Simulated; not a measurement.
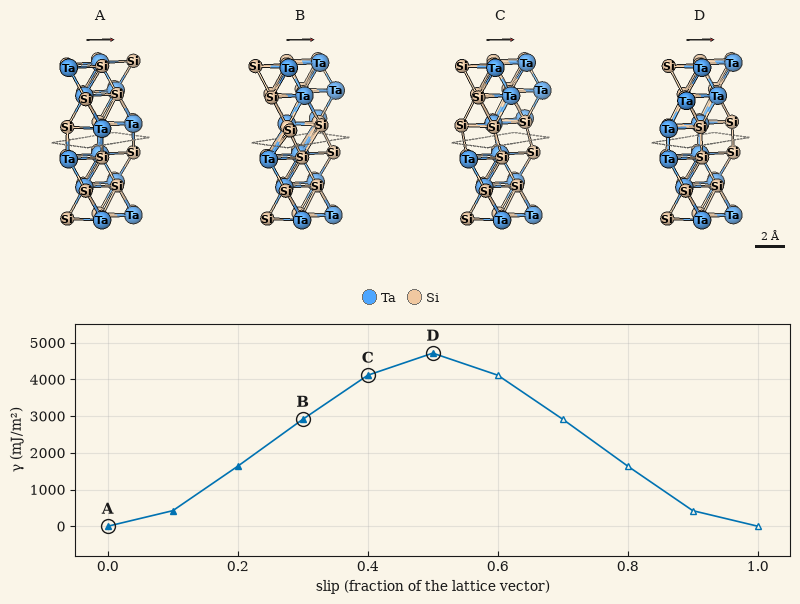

Solid TaSi2 (P6_422): the crystal above a cut along the (0 0 1) plane of the conventional cell (between a plane of Si/Ta below and one of Si/Ta above, 2.19 Å apart) is slid rigidly by fractions of an in-plane lattice vector 4.76 Å long (a generalised stacking fault). One cut stands in each cell, which starts 13.1 Å high; nothing is relaxed, and the dashed outline marks the cut, the arrow on top the direction of slip. The lettered frames are marked on the plot. Hollow markers are points alike by symmetry, not computed again. A ball-and-stick model of the layers on both sides of the cut, seen from the side, nearly along the cut plane.

The calculation used an electronic-structure code, DFT PBEsol, scalar-relativistic, plane waves, PAW. Settings: plane-wave cutoff 420 eV; k-point mesh 9 × 9 × 3; occupations gaussian; smearing width 0.15 eV; no spin polarisation. Energies (free energies at the smearing named) are counted from the relaxed crystal.

### Read off the main features of the energy profile.

The curve starts and ends at zero, since a full lattice vector restores the crystal. Its highest computed point is 4716 mJ/m² at slip 0.50, which the unstable stacking-fault energy of this rigid path equals or slightly exceeds. No local minimum shows among the points, so there is no metastable fault on this line. The path is symmetric about half-way. Relaxation across the fault would lower the values.

Run times: 6 of the runs behind this (PBEsol single point; inputs of 18 atoms) needed 17 to 66 s of wall time each (median 45 s), on 2 threads of Intel Xeon Platinum 8559C (Emerald Rapids). Launch command: `dft run input.yaml --threads 2 --pin off --max-ram 5120MiB --backend cpu --events-out ev --progress --plain --runs-dir out`. The hosts were shared with other jobs. The program was a development build.
